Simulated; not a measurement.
## AlP: 6 runs along one coordinate

System: AlP (4 atoms in the cell).
Method: DFT PBE, scalar-relativistic, plane waves, PAW, no spin polarisation.

The 6 runs differ only in the geometry, by an even scaling of the cell at fixed fractional positions. The structure derives from a Materials Project entry.

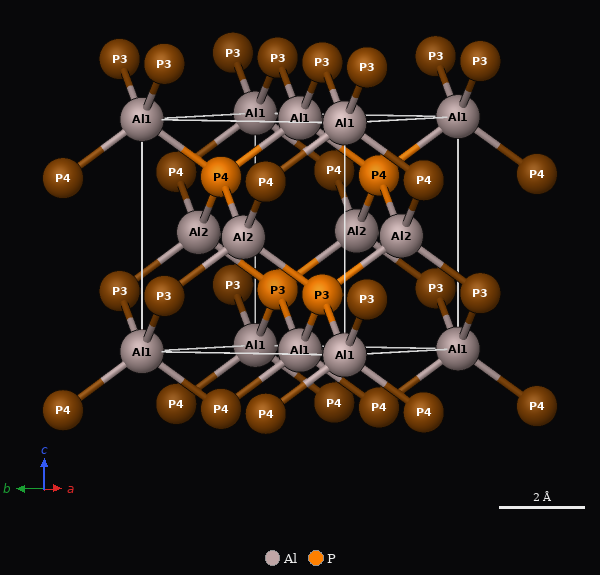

Figure 1. The structure of run 4 (ball-and-stick view of the cell 2 times as large as that of the calculation, set on its symmetry axes, seen at an oblique angle; neighbours outside the cell are drawn fainter; atoms are numbered from 1 in the order of the input).

## Input of run 4
```yaml
crystal:
  lattice:
    - [2.753669945, 2.753669945, 0.0]
    - [-2.753669945, 2.753669945, 0.0]
    - [0.0, 0.0, 5.50733989]
  atoms:
    - { symbol: Al, position: [0.0, 0.0, 0.0] }
    - { symbol: Al, position: [0.5, 0.5, 0.5] }
    - { symbol: P, position: [0.5, 0.0, 0.25] }
    - { symbol: P, position: [0.0, 0.5, 0.75] }
basis:
  ecutwfc: 420
kpoints:
  mp_grid: { grid: [8, 8, 6] }
hamiltonian:
  xc: pbe
scf:
  occupations: { method: gaussian, width: 0.02 }
output:
  forces: true
  stress: true
  eigenvalues: true
```

Command:
```bash
dft run input.yaml --threads 1 --pin off --max-ram 2560MiB --backend cpu --events-out ev --progress --plain --runs-dir out
```

Run 5 differs from it as follows:
```diff
-    - [2.753669945, 2.753669945, 0.0]
-    - [-2.753669945, 2.753669945, 0.0]
-    - [0.0, 0.0, 5.50733989]
+    - [2.8087433439, 2.8087433439, 0.0]
+    - [-2.8087433439, 2.8087433439, 0.0]
+    - [0.0, 0.0, 5.6174866878]
```

## Results, with one run withheld

| run | volume per atom (Å³) | free energy per atom, from the lowest run given (meV) | pressure (GPa) | gap on the mesh (eV) |
| --- | --- | --- | --- | --- |
| 1 | 19.057 | 48.26 | 9.15 | 1.44 |
| 2 | 19.652 | 20.82 | 5.70 | 1.51 |
| 3 | 20.260 | 5.08 | 2.67 | 1.57 |
| 4 | 20.880 | 0.00 | 0.02 | 1.63 |
| 5 | 22.158 | ? | ? | ? |
| 6 | 22.816 | 39.52 | −6.07 | 1.78 |

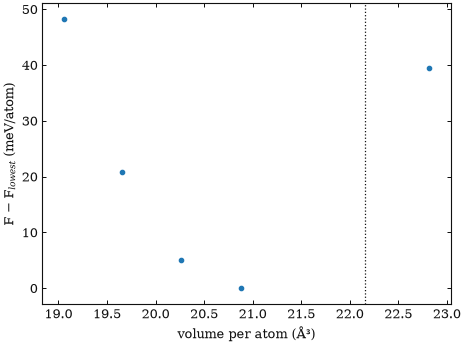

Figure 2. Free energy per atom of the runs given; the dotted line marks run 5.

Fit the runs given and predict run 5.

A cubic polynomial in V^(−2/3) (the Birch–Murnaghan form), fitted to the 5 runs given, misses them by under 0.01 meV per atom. With x = V^(−2/3) − 0.13365 Å⁻², it reads F = 2.2346 + 2497.1 x + 6.9896e+05 x² + 4.4537e+05 x³ (meV per atom). At run 5 it gives 18.07 meV per atom, and the run itself gives 18.09. The slope of the fit gives a pressure −dF/dV of −4.32 GPa there, and the run prints −4.32 GPa. The fit has its minimum at 20.885 Å³ per atom, where V d²F/dV² gives 82.6 GPa: the bulk modulus at this level, since symmetry fixes the shape and the positions. The gap on the mesh goes, without turning, from 1.44 eV in run 1 to 1.78 eV in run 6; run 5 has 1.74 eV. These are gaps of this functional on this mesh, which can miss the band edges; they aren't the measured gap.

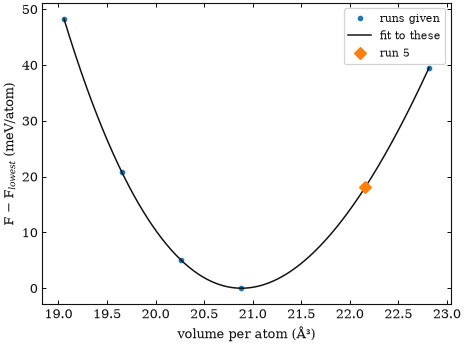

Figure 3. The fit and the withheld run.

## Output, shortened to warnings, some set-up lines, iterations and results (run 5)
```
Basis set: ecut = 420 eV, 1739 PW (Γ), exchange–correlation on 54×54×80 points (8 copies of the dense FFT grid, shifted against one another)
Symmetry: 16 space group operations
k-points: 60 of 384 (time reversal used)
Initial density: superposition of atomic densities (neutral atoms: chi_scale 0, normalization atom), corrected by the library's trained network
[...]
SCF iter   1: F=—  HF=-2588.816347 eV  |F-HF|=—  |Δ(HF+E_count)|=         —  Δρ=1.59e-3  dr2=4.16e-3  ethr=1.77e-3  ⟨swp⟩=8.0  Hψ=5969  notcnv=0
SCF iter   2: F=—  HF=-2588.815362 eV  |F-HF|=—  |Δ(HF+E_count)|=   9.85e-4  Δρ=5.09e-4  dr2=2.09e-4  ethr=2.60e-5  ⟨swp⟩=3.0  Hψ=2041  notcnv=0
SCF iter   3: F=—  HF=-2588.815442 eV  |F-HF|=—  |Δ(HF+E_count)|=   8.07e-5  Δρ=2.26e-4  dr2=4.32e-5  ethr=1.31e-6  ⟨swp⟩=2.3  Hψ=1136  notcnv=0
SCF iter   4: F=—  HF=-2588.815505 eV  |F-HF|=—  |Δ(HF+E_count)|=   6.25e-5  Δρ=1.97e-5  dr2=2.26e-7  ethr=2.70e-7  ⟨swp⟩=2.8  Hψ=1269  notcnv=0
SCF iter   5: F=-2588.815505 eV  HF=-2588.815505 eV  |F-HF|=2.68e-9  |Δ(HF+E_count)|=   4.58e-7  Δρ=1.89e-6  dr2=3.07e-9  ethr=1.41e-9  ⟨swp⟩=2.1  Hψ=1213  notcnv=0
SCF iter   6: F=-2588.815505 eV  HF=-2588.815505 eV  |F-HF|=5.91e-12  |Δ(HF+E_count)|=   3.55e-9  Δρ=2.19e-7  dr2=4.71e-11  ethr=1.92e-11  ⟨swp⟩=3.1  Hψ=3551  notcnv=0
SCF 1 converged in 6 iterations: F = -2588.815505 eV  dr2 = 4.71e-11
SCF converged after 6 iterations
Free energy (F): -2588.815505 eV
Harris-Foulkes:  -2588.815505 eV  (|F-HF|=5.91e-12)
Internal energy: -2588.815505 eV  (E = F + TS)
E sigma→0 (E₀):  -2588.815505 eV
Fermi energy:    5.123934 eV
--- Per-component energies (eV) ---
  E_band       = 0.163752
  E_kinetic    = 182.616588
  E_local      = -176.965403  (includes V_loc(G=0)·N_el)
  E_nonlocal   = 87.900757
  E_hartree    = 53.134915
  E_xc         = -200.966171
  E_vxc        = -177.381854  (∫ρ·V_xc dr)
  E_paw        = -2073.276351  (= ΣΔE_a)
  E_vpaw       = -22.276145  (= ΣTr[D̂ρ^β])
  E_aug_tail   = 0.000001  (compensation charges beyond the density's cutoff)
  E_ewald      = -461.259841
  E_smearing   = -0.000000  (= −TS)
  E_closure    = 0.000000  (closes the sum)
  Σ components = -2588.815505   (vs F -2588.815505, Δ=0.00e0)
--- Forces (eV/Å), atoms counted from 1 ---
  atom   1  Al     0.00000000    -0.00000000     0.00000000
  atom   2  Al     0.00000000    -0.00000000     0.00000000
  atom   3  P     -0.00000000     0.00000000     0.00000000
  atom   4  P     -0.00000000     0.00000000    -0.00000000
  max |Σ_I F_I| component: 3.47e-17 eV/Å
--- Stress (GPa, compression-positive) ---
       -4.317692       0.000000       0.000000
        0.000000      -4.317692       0.000000
        0.000000       0.000000      -4.329145
  P = ⅓ Tr σ = -4.3215 GPa (-43.215 kbar)
```

Timing: 6 timed runs behind this (PBE single point; inputs of 4 atoms) took 1.7 to 5.3 s of wall time each (median 1.9 s), on one thread of AMD EPYC 7R43 (Zen 3) or AMD EPYC 9R45 (Zen 5). The hosts were shared, so the times are rough. The program was a development build.
